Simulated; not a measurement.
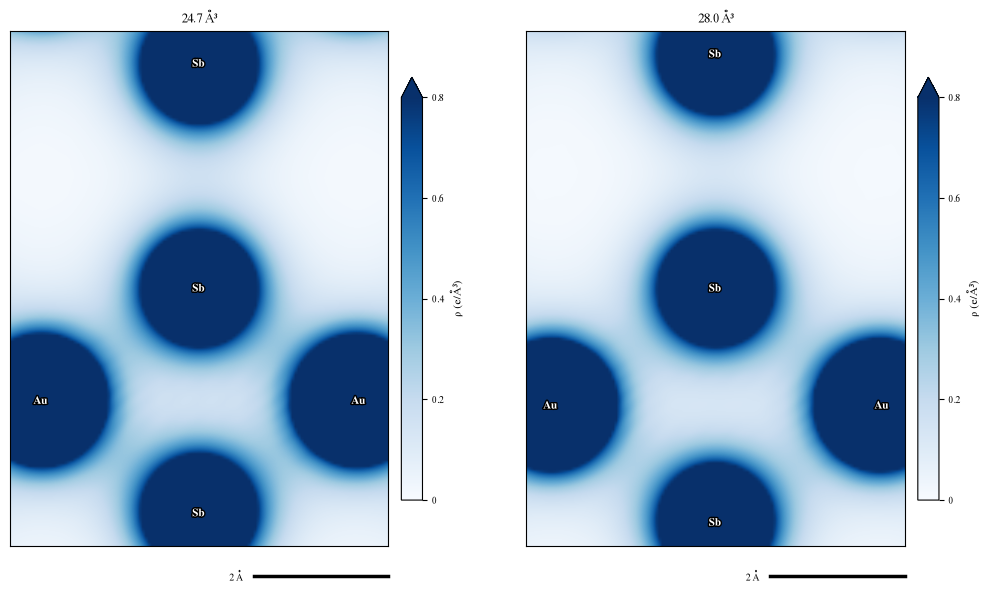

Sb2Au. The valence electron density of cells scaled evenly to different volumes (given per atom above each panel), on the (101̄) plane of each (indices in the axes of the cell below), at one length scale and on one colour scale.

Computed without spin polarisation.

Computed with an electronic-structure code, DFT PBE, scalar-relativistic, plane waves, PAW.

The largest cell:

```
CELL_PARAMETERS angstrom
0.00000 3.47470 3.47470
3.47470 0.00000 3.47470
3.47470 3.47470 0.00000
ATOMIC_POSITIONS crystal
Sb 0.25000 0.25000 0.25000
Sb 0.75000 0.75000 0.75000
Au 0.00000 0.00000 0.00000
```

| volume (Å³/atom) | Sb–Au contact in the plane (Å) | ρ at its midpoint (e/Å³) | pressure (GPa) | 
| --- | --- | --- | --- |
| 24.71 | 2.887 | 0.315 | 8.5 | 
| 27.15 | 2.980 | ? | ? | 
| 27.97 | 3.009 | 0.259 | −2.0 | 

What values belong in the row with question marks?

Over the known rows ln ρ falls by 1.60 per Å of Sb–Au distance (the line through the two), which gives 0.271 e/Å³ at 2.980 Å; the calculation gives 0.271 e/Å³. For the pressure, a straight line in volume between the neighbouring rows gives 0.6 GPa; the calculation gives 0.0, lower because pressure rises ever faster on compression.

Cost: 3 timed runs behind this (PBE single point; inputs of 3 atoms) needed 7.7 to 41 s of wall time each, on one thread of Arm Neoverse V1. Launch command: `dft run input.yaml --threads 1 --pin off --max-ram 2560MiB --backend cpu --events-out ev --progress --plain --runs-dir out`. The hosts were shared, so the times are rough. The program was a development build.
